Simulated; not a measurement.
# TiPbO3: single-point calculation

The run: single-point calculation of TiPbO3 (P4mm, 5 atoms in the cell). Method and program: DFT, PBE, plane waves, PAW, no spin polarisation.

The structure derives from a Materials Project entry. Figures and captions count atoms from 1; the log counts them from 0 in places.

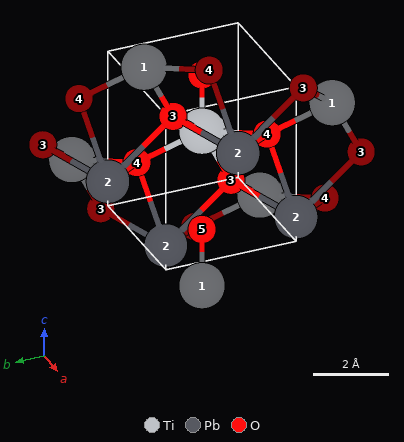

*The structure (ball-and-stick view of the cell of the calculation, seen at an oblique angle; neighbours outside the cell are drawn fainter; atoms are numbered from 1 in the order of the input).*

Near neighbours in the crystal (not all of them lie inside the picture): Ti has 5 O at 1.74 to 1.99 Å; Pb has 4 O at 2.48 Å; O has 2 Pb at 2.48 Å and 2 Ti at 1.99 Å; O has 1 Ti at 1.74 Å.

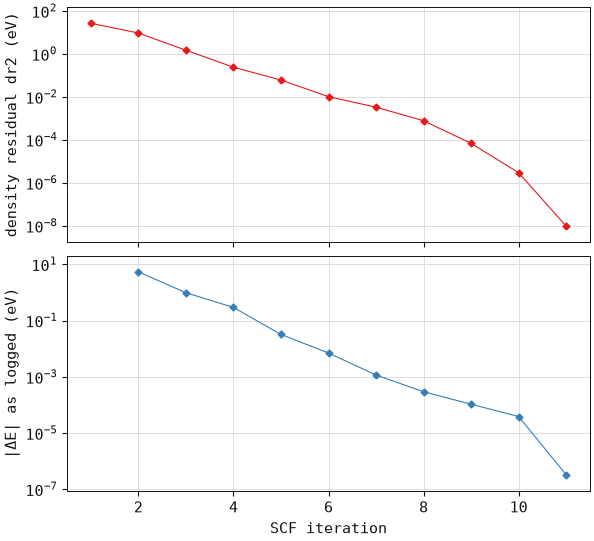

*Convergence of the self-consistent field: density residual dr2 and size of the energy change against the SCF iteration.*

The residual falls at every step.

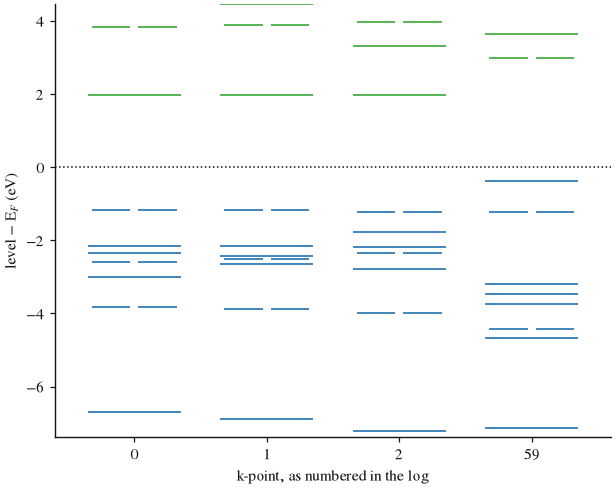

*Kohn–Sham levels near the Fermi level (dotted) at the few k-points that the log prints; levels within 0.02 eV of each other stand side by side.*

Among these points the highest filled and lowest empty levels are 2.35 eV apart; the gap on the full mesh, 1.97 eV, has an edge at a point that isn't printed.

These pictures come from the run below.

The input
```yaml
crystal:
  lattice:
    - [3.8392276433, 0.0, 0.0]
    - [0.0, 3.8392276433, 0.0]
    - [0.0, 0.0, 4.7792241515]
  atoms:
    - { symbol: Ti, position: [0.5, 0.5, 0.5978931517] }
    - { symbol: Pb, position: [0.0, 0.0, 0.1567649457] }
    - { symbol: O, position: [0.0, 0.5, 0.486784711] }
    - { symbol: O, position: [0.5, 0.0, 0.486784711] }
    - { symbol: O, position: [0.5, 0.5, 0.9619724907] }
basis:
  ecutwfc: 420
kpoints:
  mp_grid: { grid: [8, 8, 6] }
hamiltonian:
  xc: pbe
scf:
  occupations: { method: tetrahedron_uncorrected }
  initial_density: { chi_scale: 0.0 }
output:
  forces: true
  eigenvalues: true
  stress: true
```

Launch command:
```bash
dft run input.yaml --threads 1 --pin off --max-ram 2560MiB --backend cpu --events-out ev --progress --plain --runs-dir out
```

Output
```
Engine: dft, x86_64-unknown-linux-gnu
Pseudopotentials: kind: paw
Pseudopotential: Ti, paw, valence charge 12, recommended cutoff 420 eV (normal), Ti.paw
Pseudopotential: Pb, paw, valence charge 14, recommended cutoff 420 eV (normal), Pb.paw
Pseudopotential: O, paw, valence charge 6, recommended cutoff 420 eV (normal), O.paw
Functional definition: PBE
  parameter kappa = 0.804
  parameter beta = 0.06672455060314922
  exchange = pbe_x(kappa = kappa, mu = beta*pi^2/3)
  correlation = pbe_c(beta = beta)
Crystal: 5 atoms, lattice volume = 70.444 Å³
Basis set: ecut = 420 eV, 1383 PW (Γ), exchange–correlation on 54×54×64 points (8 copies of the dense FFT grid, shifted against one another)
Bands: 27, of which v1, the nominal top of the filled ones, is band 22 counted from 1 (21 counted from 0)
Symmetry: 8 space group operations
Space group: P4mm (ITA 99), of the structure as read, at distance tolerance 4.1e-5 Å
k-points: 60 of 384 (time reversal used)
Non-local potential: Ti, projectors of the file, l = 0: 3, l = 1: 2, l = 2: 3, l = 3: 1
Non-local potential: Pb, projectors of the file, l = 0: 2, l = 1: 2, l = 2: 2, l = 3: 2
Non-local potential: O, projectors of the file, l = 0: 2, l = 1: 2, l = 2: 1
PAW form: soft (Blöchl's): semilocal exchange-correlation on the pseudo side does not see the compensation charge
PAW one-centre angular grid: Ti, 590 points (default); XC on 64 Gauss nodes
PAW one-centre angular grid: Pb, 590 points (default); XC on 64 Gauss nodes
PAW one-centre angular grid: O, 110 points (default); XC on 64 Gauss nodes
Initial density: superposition of atomic densities (chi_scale 0, normalization cell)
Initial wavefunctions: pseudopotential atomic-orbital guess
Functional: x = pbe(κ = 0.804, μ = 0.2195149727645171), c = pbe(β = 0.06672455060314922)
SCF iter   1: F=—  HF=-16119.260560 eV  |F-HF|=—  |Δ(HF+E_count)|=         —  Δρ=1.86e-1  dr2=2.66e1  ethr=3.10e-3  ⟨swp⟩=6.3  Hψ=6205  notcnv=0
preconditioner: auto → Resta (q_TF=auto, 2.522 Å⁻¹)  ε∞=4.7  [insulator: Δε(μ)=3.989 eV  Ē_g=13.861 eV  n_scr=18 (ndim 8)  ℏωp=26.5 eV  f_vac=0.000  ε∞_Penn≈4.7]
SCF iter   2: F=—  HF=-16113.868541 eV  |F-HF|=—  |Δ(HF+E_count)|=    5.39e0  Δρ=1.15e-1  dr2=9.38e0  ethr=3.10e-3  ⟨swp⟩=4.0  Hψ=4301  notcnv=0  defer=60
SCF iter   3: F=—  HF=-16112.888558 eV  |F-HF|=—  |Δ(HF+E_count)|=   9.80e-1  Δρ=4.17e-2  dr2=1.48e0  ethr=3.10e-3  ⟨swp⟩=3.0  Hψ=3949  notcnv=0  defer=60
SCF iter   4: F=—  HF=-16112.595130 eV  |F-HF|=—  |Δ(HF+E_count)|=   2.93e-1  Δρ=1.79e-2  dr2=2.40e-1  ethr=3.10e-3  ⟨swp⟩=2.6  Hψ=2498  notcnv=0  defer=60
SCF iter   5: F=—  HF=-16112.563002 eV  |F-HF|=—  |Δ(HF+E_count)|=   3.21e-2  Δρ=8.82e-3  dr2=6.07e-2  ethr=5.46e-4  ⟨swp⟩=3.5  Hψ=3318  notcnv=0  defer=60
SCF iter   6: F=—  HF=-16112.555992 eV  |F-HF|=—  |Δ(HF+E_count)|=   7.01e-3  Δρ=3.53e-3  dr2=1.02e-2  ethr=1.38e-4  ⟨swp⟩=3.0  Hψ=2400  notcnv=0  defer=60
SCF iter   7: F=—  HF=-16112.557157 eV  |F-HF|=—  |Δ(HF+E_count)|=   1.16e-3  Δρ=1.88e-3  dr2=3.30e-3  ethr=2.32e-5  ⟨swp⟩=3.6  Hψ=3324  notcnv=0  defer=60
SCF iter   8: F=—  HF=-16112.556863 eV  |F-HF|=—  |Δ(HF+E_count)|=   2.94e-4  Δρ=8.98e-4  dr2=7.71e-4  ethr=7.51e-6  ⟨swp⟩=2.8  Hψ=2068  notcnv=0  defer=60
SCF iter   9: F=—  HF=-16112.556757 eV  |F-HF|=—  |Δ(HF+E_count)|=   1.06e-4  Δρ=2.65e-4  dr2=6.87e-5  ethr=1.75e-6  ⟨swp⟩=3.1  Hψ=2270  notcnv=0  defer=60
SCF iter  10: F=—  HF=-16112.556796 eV  |F-HF|=—  |Δ(HF+E_count)|=   3.87e-5  Δρ=5.31e-5  dr2=2.94e-6  ethr=1.56e-7  ⟨swp⟩=3.0  Hψ=2377  notcnv=0  defer=60
SCF iter  11: F=-16112.556795 eV  HF=-16112.556796 eV  |F-HF|=4.98e-9  |Δ(HF+E_count)|=   3.29e-7  Δρ=3.21e-6  dr2=9.54e-9  ethr=2.27e-10  ⟨swp⟩=8.5  Hψ=9465  notcnv=0
SCF 1 converged in 11 iterations: F = -16112.556795 eV  dr2 = 9.54e-9
  greatest PAW one-centre occupation: 0.999 electrons in one spin orbital (limit 2), on the Ti atom at site 0 (counted from 0), in its partial waves of l = 0
SCF converged after 11 iterations
Free energy (F): -16112.556795 eV
Harris-Foulkes:  -16112.556796 eV  (|F-HF|=4.98e-9)
Internal energy: -16112.556795 eV  (E = F + TS)
E sigma→0 (E₀):  -16112.556795 eV
Fermi energy:    8.818707 eV
--- Per-component energies (eV) ---
  E_band       = -242.463041
  E_kinetic    = 1083.619276
  E_local      = -3030.346493  (includes V_loc(G=0)·N_el)
  E_nonlocal   = 497.796875
  E_hartree    = 1174.584630
  E_xc         = -541.387323
  E_vxc        = -538.855064  (∫ρ·V_xc dr)
  E_paw        = -11921.967994  (= ΣΔE_a)
  E_vpaw       = -603.857765  (= ΣTr[D̂ρ^β])
  E_aug_tail   = 0.007512  (compensation charges beyond the density's cutoff)
  E_ewald      = -3374.863279
  E_smearing   = -0.000000  (= −TS)
  E_closure    = 0.000000  (closes the sum)
  Σ components = -16112.556795   (vs F -16112.556795, Δ=0.00e0)
--- Forces (eV/Å), atoms counted from 1 ---
  atom   1  Ti    -0.00000000    -0.00000000    -0.00007596
  atom   2  Pb    -0.00000000    -0.00000000     0.00032232
  atom   3  O      0.00000000     0.00000000    -0.00023034
  atom   4  O      0.00000000     0.00000000    -0.00023034
  atom   5  O     -0.00000000     0.00000000     0.00024537
  max |Σ_I F_I| component: 3.10e-5 eV/Å
--- Stress (GPa, compression-positive) ---
       -0.001694       0.000000       0.000000
        0.000000      -0.001694      -0.000000
        0.000000      -0.000000       0.020972
  P = ⅓ Tr σ = 0.0059 GPa (0.059 kbar)
--- Band table (eV; the first three rows and the last of 60) ---
  k-point 0: bands = ["-47.8458", "-24.2809", "-24.0762", "-24.0762", "-9.1099", "-8.1787", "-7.7977", "-6.7445", "-6.7445", "-6.7097", "-6.6934", "-6.5251", "2.1256", "4.9864", "4.9864", "5.8201", "6.2338", "6.2338", "6.4674", "6.6643", "7.6459", "7.6459", "10.7901", "12.6557", "12.6557", "13.3168", "13.7859"]
  k-point 1: bands = ["-47.8458", "-24.2821", "-24.0762", "-24.0762", "-9.0757", "-8.1735", "-7.8074", "-6.7455", "-6.7455", "-6.7096", "-6.6964", "-6.5320", "1.9285", "4.9315", "4.9315", "6.1601", "6.3194", "6.3194", "6.3798", "6.6543", "7.6348", "7.6348", "10.7893", "12.6985", "12.6985", "13.2692", "13.3249"]
  k-point 2: bands = ["-47.8457", "-24.2845", "-24.0761", "-24.0761", "-9.0036", "-8.1629", "-7.8304", "-6.7474", "-6.7474", "-6.7094", "-6.7021", "-6.5459", "1.6004", "4.8354", "4.8354", "6.0474", "6.4844", "6.4844", "6.6338", "7.0446", "7.6048", "7.6048", "10.7875", "12.1234", "12.7900", "12.7900", "13.3401"]
  k-point 59: bands = ["-47.8423", "-24.2763", "-24.1419", "-24.1419", "-8.2447", "-8.2447", "-7.8440", "-6.6952", "-6.6743", "-6.5696", "-6.3544", "-6.3544", "1.6783", "4.1565", "4.3945", "4.3945", "5.0743", "5.3415", "5.6139", "7.5937", "7.5937", "8.4403", "11.7999", "11.7999", "12.4733", "13.8005", "14.5653"]
```

Summary

- outcome: converged
- space group (tolerance 0.01 Å): P4mm (99)
- electrons treated: 44
- free energy: −16112.5568 eV
- Fermi energy: 8.819 eV
- gap on the k-point mesh: 1.97 eV
- pressure: 0.01 GPa
- largest force (length of the vector): under 0.001 eV/Å
- hardware: 1 thread of AMD EPYC (Zen 5), 16 GiB of memory available, shared host
- wall time: 4.5 s
- peak memory: 0.42 GiB

Settings noted for this run: scf.occupations.width removed; scf.occupations.method set to tetrahedron_uncorrected (from gaussian); scf.initial_density.chi_scale set to 0.0. Spin–orbit coupling is left out, which matters for Pb.
